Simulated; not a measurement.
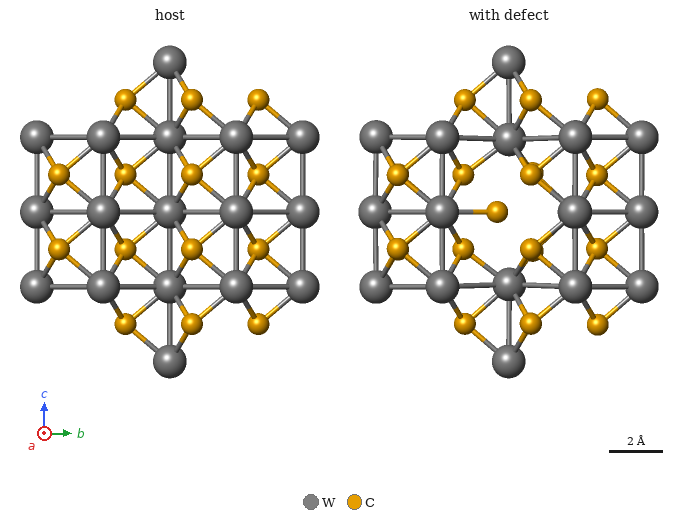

Left: perfect WC. Right: the same region with one point defect, after relaxing the atoms in a supercell of 32 sites. A ball-and-stick model of the atoms within 6.0 Å of one point, in a slice 4.2 Å thick across the line of sight, seen along the a axis.

The calculation used DFT PBE, scalar-relativistic, plane waves, PAW. Set-up: plane-wave cutoff 420 eV; k-point mesh 5 × 5 × 5; occupations gaussian; smearing width 0.1 eV; no spin polarisation. The cell is small and the k-mesh coarse, so the numbers are rough. The axes drawn are those of the host's conventional cell.

**What kind of defect was made?**

A tungsten atom is replaced by carbon.

The charge state of the cell is 0.

**What does the relaxation do around it?**

In the host the W atom has 6 C at 2.21 Å; the C atom ends with 4 C at 2.05 Å, 2 W at 2.21 Å. Of the host's atoms, a carbon atom moves furthest from its site, by 0.14 Å. The C atom itself moves about 0.89 Å from where it was put, the exact value depending on how a shift of the host is counted. Relaxing the atoms from the host's sites lowers the energy by 1.81 eV. At a tolerance of 0.02 Å the relaxed supercell has space group Fmm2.

Wall times with 32 atoms in the input, where recorded: PBE single point, 17 s; PBE relaxation, 4.6 min. They ran on 4 threads of Intel Xeon 6975P-C (Granite Rapids). Launch command: `dft run input.yaml --threads 4 --pin off --max-ram 10240MiB --backend cpu --events-out ev --progress --plain --runs-dir out`. Each time covers all that its run computed. The machines were shared, and the program was a development build.
